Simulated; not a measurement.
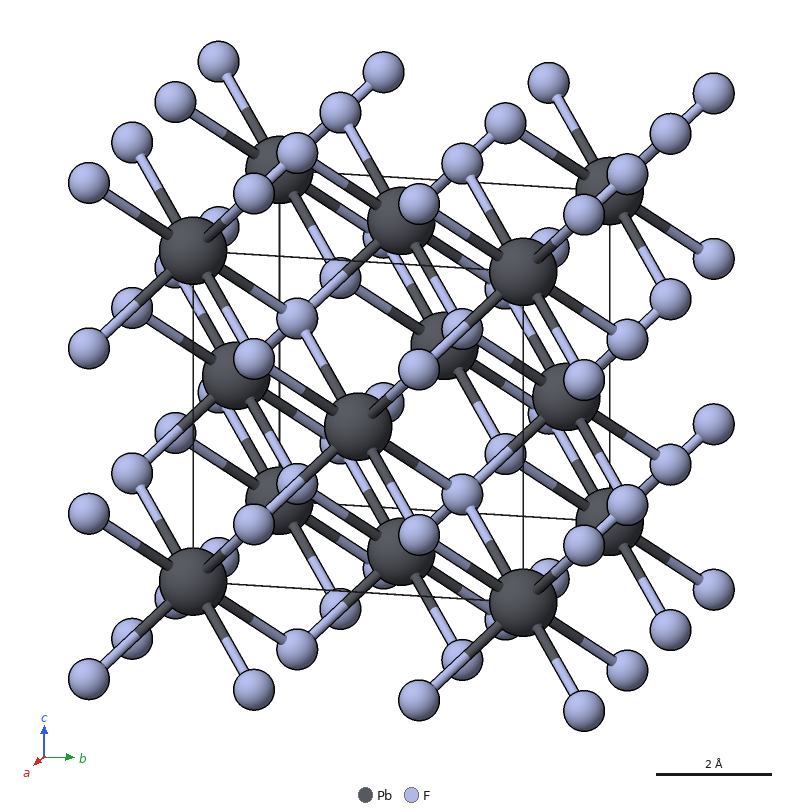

Drawn in the ball-and-stick manner and seen slightly off an axis. The lines enclose the conventional unit cell; boundary atoms appear with their images. Bonds that leave the box are completed with the atoms at their other ends.

PbF2, space group Fm-3m (No. 225), a = 5.96 Å, b = 5.96 Å, c = 5.96 Å, α = 90.00°, β = 90.00°, γ = 90.00°.

Run with DFT PBE+D3(BJ), scalar-relativistic, plane waves, PAW and these settings: plane-wave cutoff 420 eV, k-points about 0.23 Å⁻¹ apart, Gaussian smearing of 0.01 eV, no spin polarisation.

> Is the electronic structure metallic or gapped?

An insulator at this level, with a gap of 4.42 eV on the k-mesh (the true edges may lie between mesh points, so the gap can be somewhat smaller).

The model was built from a structure as deposited in the Crystallography Open Database. Earlier steps of the study may have refined or changed the cell and positions. The program was used for an electronic-structure calculation on it.

The PBE+D3(BJ) single point behind this (3 atoms in its input) needed 65 s of wall time on one thread of Arm Neoverse N1, with a peak memory of 0.51 GiB. The host was shared, so the time is rough. The program was a development build.
